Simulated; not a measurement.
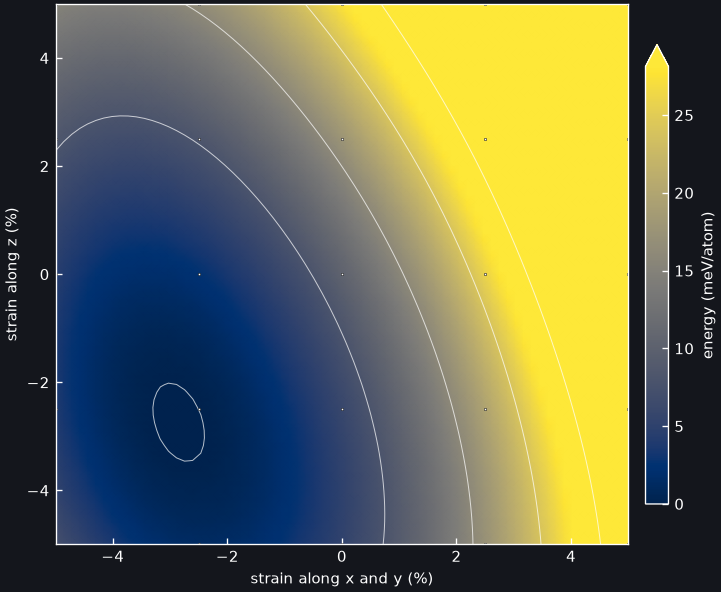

Energy landscape of KMgH₃ (Pm-3m, No. 221; 5 atoms in the cell). The cell is strained homogeneously, by one strain along x and y and another along z, with fractional coordinates fixed (x, y and z along the cube axes). The first coordinate is: strain along x and y; the second: strain along z. Grid: 5 × 5 points. Energies are in meV/atom, from the lowest grid point. The reference cell is the one listed in the database, not relaxed at this level. Theory: DFT LDA, scalar-relativistic, plane waves, PAW. Settings: cutoff 420 eV, k-mesh 8×8×8, gaussian smearing 0.05 eV, no spin polarisation.

In the figure: a smooth colour map with a few white contour lines, dots at the grid points, one colour for all values above the top of the scale. Between grid points the surface is interpolated. 

Summarise what can be read from the map.

The lowest grid point is at strain along x and y = −2.5 %, strain along z = −2.5 %. It is the only kind of minimum in the scanned range. The highest grid point, strain along x and y = 5.0 %, strain along z = 5.0 %, lies 71.2 meV/atom above the lowest. The gap on the k-mesh is 2.3 eV at the lowest point and runs from 1.6 to 2.6 eV over the map.

The values on the grid:

```tsv
strain along z ↓, strain along x and y →	−5.0	−2.5	0.0	2.5	5.0
5.0	15.2	16.6	27.6	46.3	71.2
2.5	8.5	8.3	17.7	35.0	58.4
0.0	4.5	2.5	10.3	25.9	47.8
−2.5	3.9	0.0	5.9	19.8	40.1
−5.0	7.4	1.4	5.3	17.3	35.8
```
